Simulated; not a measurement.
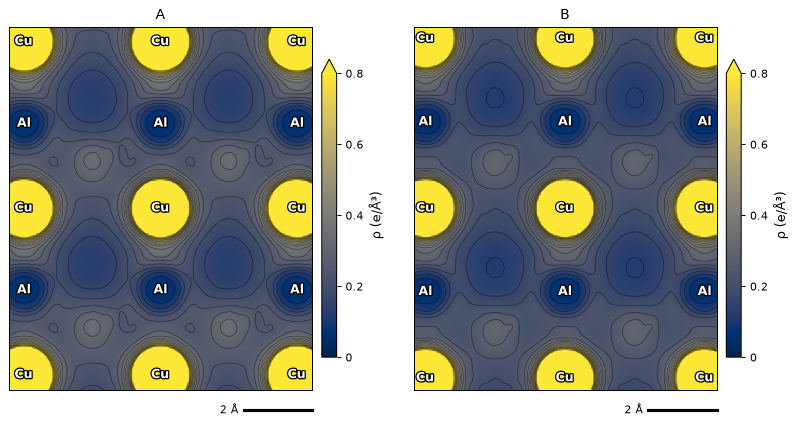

Al3Cu2. The valence charge density (pseudo) of two cells that differ in size, on the (100) plane of each (indices in the axes of the calculation cell), at one length scale and on one colour scale; one has 13.6 and the other 14.5 Å³ an atom.

Space group P-3m1; a cell that goes back to a database of computed crystals (as listed there, or changed since), not necessarily the ambient phase.

Theory: Kohn-Sham DFT of a periodic cell, PBEsol, built-in PAW.

The density is the valence pseudo-density of a PAW calculation; it isn't the true density close to the nuclei.

The larger cell:

```yaml
crystal:
  lattice:
    - [4.09838, 0.00000, 0.00000]
    - [-2.04919, 3.54931, 0.00000]
    - [0.00000, 0.00000, 4.98375]
  atoms:
    - { symbol: Cu, position: [0.66667, 0.33333, 0.15751] }
    - { symbol: Cu, position: [0.33333, 0.66667, 0.84249] }
    - { symbol: Al, position: [0.66667, 0.33333, 0.64812] }
    - { symbol: Al, position: [0.33333, 0.66667, 0.35188] }
    - { symbol: Al, position: [0.00000, 0.00000, 0.00000] }
```

The smaller cell: a = 4.008 Å, b = 4.008 Å, c = 4.891 Å, α = 90.00°, β = 90.00°, γ = 120.00°.

### Which is the denser cell? Describe the effect of the change.

Panel A is the smaller cell, by 6 % in volume. From the larger cell to the smaller, the shortest Al–Cu contact goes from 2.45 to 2.39 Å, and the density at its midpoint from 0.34 to 0.36 e/Å³; the pressure goes from 0.0 to 8 GPa.

Wall times with 5 atoms in the input: PBEsol single point, 8.1 s; PBEsol cell relaxation, 39 s. They ran on one thread of Intel Xeon at 2.3 GHz. Launch command: `dft run input.yaml --threads 1 --pin off --max-ram 3584MiB --backend cpu --events-out ev --progress --plain --runs-dir out`. This isn't a like-for-like benchmark. The hosts were shared, so the times are rough. The program was a development build.
